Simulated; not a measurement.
System: Pb, space group Fd-3m (No. 227).

The given structure:
```cif
data_structure
_symmetry_space_group_name_H-M 'P 1'
_symmetry_Int_Tables_number 1
_cell_length_a 4.8635
_cell_length_b 4.8635
_cell_length_c 4.8635
_cell_angle_alpha 60.000
_cell_angle_beta 60.000
_cell_angle_gamma 60.000
_cell_volume 81.34
loop_
_atom_site_label
_atom_site_type_symbol
_atom_site_fract_x
_atom_site_fract_y
_atom_site_fract_z
_atom_site_occupancy
Pb1 Pb 0.25000 0.25000 0.25000 1
Pb2 Pb 0.00000 0.00000 0.00000 1
```

How it was computed, with an electronic-structure code: plane-wave DFT, no spin polarisation; energies at scaled volumes of the given cell, shape and fractions fixed, counted from the fit's minimum, third-order Birch-Murnaghan fit. Level: PBEsol.

- k mesh: 7×7×7
- occupations: Fermi–Dirac
- smearing width: 0.05 eV
- potentials: built-in PAW
- wave cutoff: 420 eV
- density cutoff: 1680 eV

Predict the energy against volume. The volume takes the values 38.23, 39.05, 39.86, 40.67, 41.49, 42.30, 43.11 Å³/atom.

A third-order Birch–Murnaghan fit gives V0 = 41.26 Å³/atom, B0 = 30.5 GPa and B′ = 4.8. The energy is 24.47 meV/atom at volume 38.23 Å³/atom and 7.29 meV/atom at 43.11 Å³/atom; the lowest computed point is at volume 41.49 Å³/atom (0.12 meV/atom).

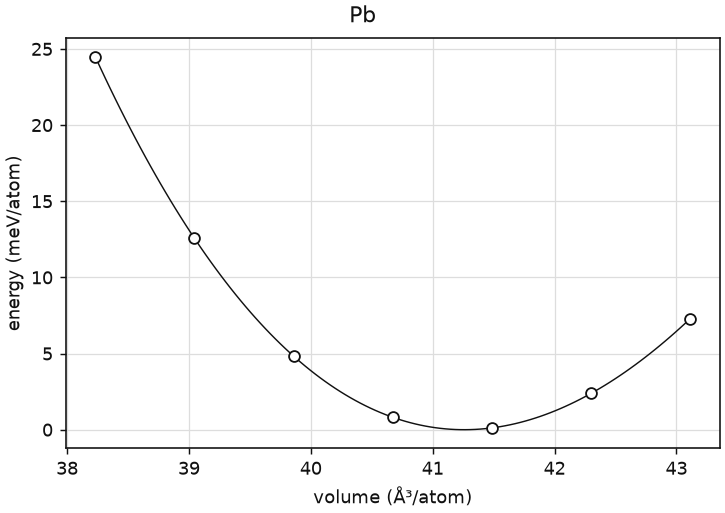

Keep in mind: spin-orbit coupling left out, heavy elements.

The PBEsol equation of state behind this (2 atoms in its input) needed 18 s on 2 threads of Intel Xeon at 2.5 GHz (Skylake/Cascade Lake). The host was shared, so the time is rough. The program was a development build.
